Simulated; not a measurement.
System: SnSe, space group P4/nmm (No. 129).

Structure:
```xyz
4
Lattice="4.1899 0.0000 0.0000 0.0000 4.1899 0.0000 0.0000 0.0000 10.9796" Properties=species:S:1:pos:R:3 pbc="T T T"
Sn    2.0949    0.0000    4.1521
Sn    0.0000    2.0949    6.8275
Se    2.0949    0.0000    6.8269
Se    0.0000    2.0949    4.1527
```

Calculation: deformation of a crystal at fixed volume, lengths along the axis scaled against those across it, fractional coordinates fixed, by plane-wave density functional theory with PAW datasets, free energies less that of the undisturbed cell, pressure positive in compression; scalar-relativistic. Level: LDA, no spin polarisation.

| setting | value |
| --- | --- |
| wave cutoff | 420 eV |
| k mesh | 8×8×4 |
| occupations | Gaussian |
| smearing width | 0.05 eV |
| k shift | (0, 0, 0) (mesh steps) |
| start | relaxed |
| path | tetragonal |
| axis direction | (0, 0, 1) (Cartesian unit vector) |

What does the calculation give for the energy change, pressure and gap on the k mesh against relative axial ratio? The relative axial ratio takes the values 0.85, 0.92, 0.96, 1.00, 1.05, 1.10, 1.20.

The energy change is 174 meV/atom at relative axial ratio 0.85 and 156 meV/atom at 1.20; the lowest computed point is at relative axial ratio 1.00 (0 meV/atom), in a single well. The pressure goes from 1.316 GPa at relative axial ratio 0.85 to 2.656 GPa at 1.20, not monotonically, with a low of 0.009 GPa at 0.96. The gap on the k mesh stays open and runs from 1.078 eV at relative axial ratio 0.85 to 0.317 eV at 1.20.

```csv
axial ratio relative to the start,energy change (meV/atom),pressure (GPa),gap on the k mesh (eV)
0.85,174,1.316,1.078
0.92,41,0.207,0.864
0.96,9,0.009,0.832
1.00,0,0.049,0.863
1.05,13,0.369,0.958
1.10,47,0.939,0.769
1.20,156,2.656,0.317
```

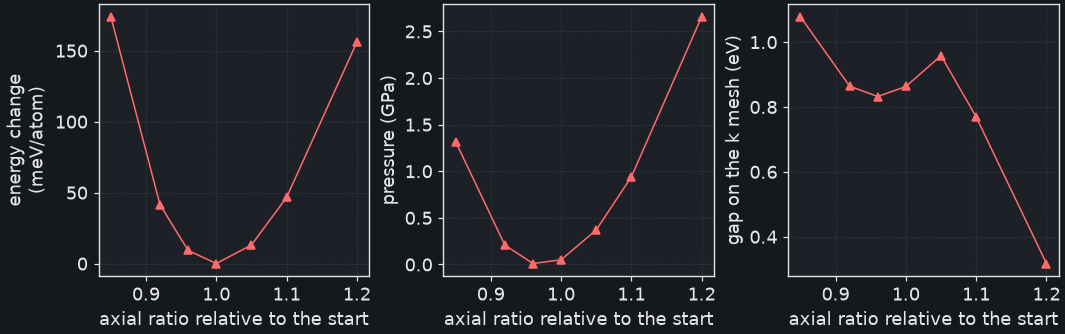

Limits of the calculation: the atomic fractions, and in a volume scan the shape, are frozen while scaling, which makes layered, chain and framework solids too stiff.

Timing: 7 of the runs behind this (LDA single point; inputs of 4 atoms) took 17 to 27 s of wall time each (median 20 s), on one thread of Intel Xeon Platinum 8259CL (Skylake/Cascade Lake). Launch command: `dft run input.yaml --threads 1 --pin off --max-ram 2560MiB --backend cpu --events-out ev --progress --plain --runs-dir out`. The hosts were shared, and the program was a development build.
